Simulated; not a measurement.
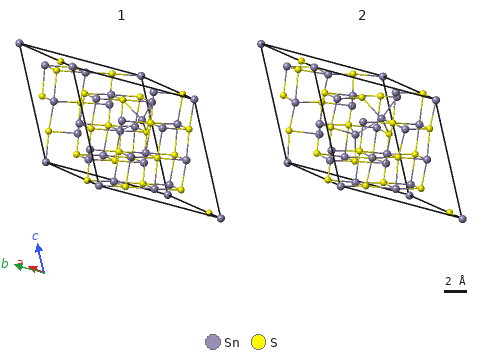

Two geometries of a defect cell of composition Sn₂₅S₂₄, drawn at one scale. One is the start of a relaxation, the other its converged end. A ball-and-stick model of the cell of the calculation (origin shifted), seen from a free direction.

Method: DFT PBE, scalar-relativistic, plane waves, PAW. Set-up: plane-wave cutoff 420 eV; k-point mesh 2 × 2 × 2; occupations gaussian; smearing width 0.02 eV; no spin polarisation; atoms relaxed in a fixed cell; force threshold 0.025 eV/Å; at most 45 steps.

### Which geometry has the lower energy?

Structure 2 is the relaxed one. Case: Sn interstitial, charge +0, atoms relaxed at the host's cell. The largest moves, 0.65 Å, are those of Sn atoms. By element the largest moves are Sn 0.65 Å, S 0.33 Å. The cell doesn't change. Among the contacts that change: S–Sn 2.925 → 3.603 Å, S–Sn 2.925 → 3.560 Å, Sn–Sn 2.342 → 2.918 Å, S–Sn 2.227 → 2.643 Å. Among the angles between lasting bonds that change: S–Sn–S 89.5° → 109.9°, S–Sn–Sn 118.0° → 98.9°, S–Sn–Sn 136.4° → 123.7°. After 11 accepted moves (12 points after the start) the energy has fallen by 5.651 eV per cell of the calculation. Largest force component: 7.4 eV/Å at the start, 0.012 eV/Å at the end. 1 step only repeated the SCF at the same geometry. The run took 10 min on 4 threads of Intel(R) Xeon(R) Platinum 8259CL CPU @ 2.50GHz (Skylake/Cascade Lake) (shared host), peak memory 7.2 GiB.
